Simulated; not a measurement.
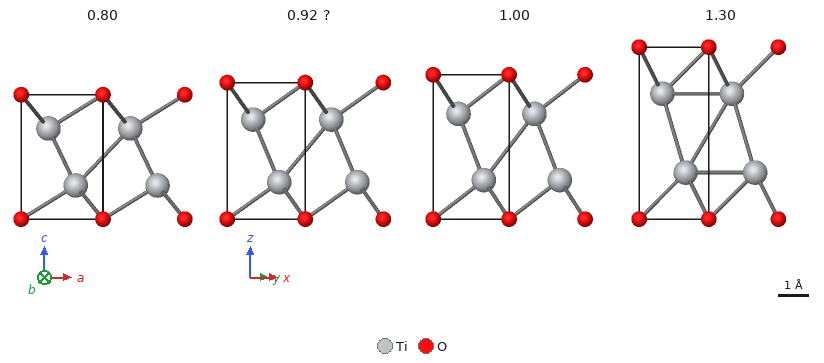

A scan of a crystal of Ti$_{2}$O (P-3m1): the ratio of the cell's length along z to its lengths across, counted as 1 for the reference, is changed at fixed volume (a c/a path), with the atoms kept at their fractional coordinates. x, y and z are the Cartesian axes of the input. A ball-and-stick model of the cell of the calculation, repeated 2 × 2 × 1 with one cell outlined, seen along the b axis.

All numbers below come from DFT r2SCAN+U, scalar-relativistic, plane waves, PAW. (plane-wave cutoff 500 eV; k-point mesh 24 × 24 × 12; occupations gaussian; smearing width 0.15 eV; U Ti 4.0 eV; no spin polarisation). Energies (free energies at the smearing named) are counted from the relaxed crystal.

```json
{"axial ratio over its reference value": "0.80", "energy change (meV/atom)": "330"}
{"axial ratio over its reference value": "0.85", "energy change (meV/atom)": "178"}
{"axial ratio over its reference value": "0.92", "energy change (meV/atom)": "?"}
{"axial ratio over its reference value": "0.96", "energy change (meV/atom)": "11"}
{"axial ratio over its reference value": "1.00", "energy change (meV/atom)": "0"}
{"axial ratio over its reference value": "1.05", "energy change (meV/atom)": "15"}
{"axial ratio over its reference value": "1.10", "energy change (meV/atom)": "55"}
{"axial ratio over its reference value": "1.20", "energy change (meV/atom)": "188"}
{"axial ratio over its reference value": "1.30", "energy change (meV/atom)": "372"}
```

Estimate the missing energy from the other rows, and compare with the calculation.

A straight line between the two neighbours gives 72 meV/atom. A cubic through the four nearest rows (0.80, 0.85, 0.96, 1.00) gives, with Lagrange weights, (−0.1400)(330) + (0.4655)(178) + (0.9545)(11) + (−0.2800)(0) = 47 meV/atom. The calculation gives 47 meV/atom, so the cubic is right to the digits shown and the straight line 25 meV/atom too high, as the curve bends upwards here.

The whole profile:

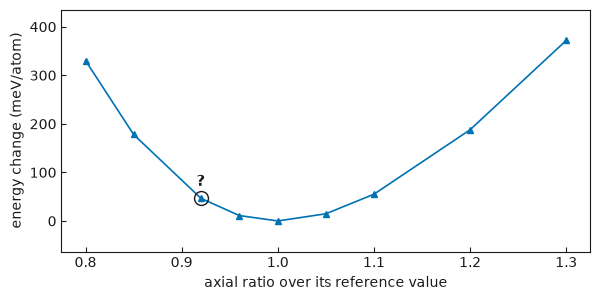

Run times: 9 of the runs behind this (r2SCAN+U single point; inputs of 3 atoms) took 41 to 51 s of wall time each (median 43 s), on one thread of Intel Xeon Platinum 8559C (Emerald Rapids). Launch command: `dft run input.yaml --threads 1 --pin off --max-ram 2560MiB --backend cpu --events-out ev --progress --plain --runs-dir out`. The hosts were shared, and the program was a development build.
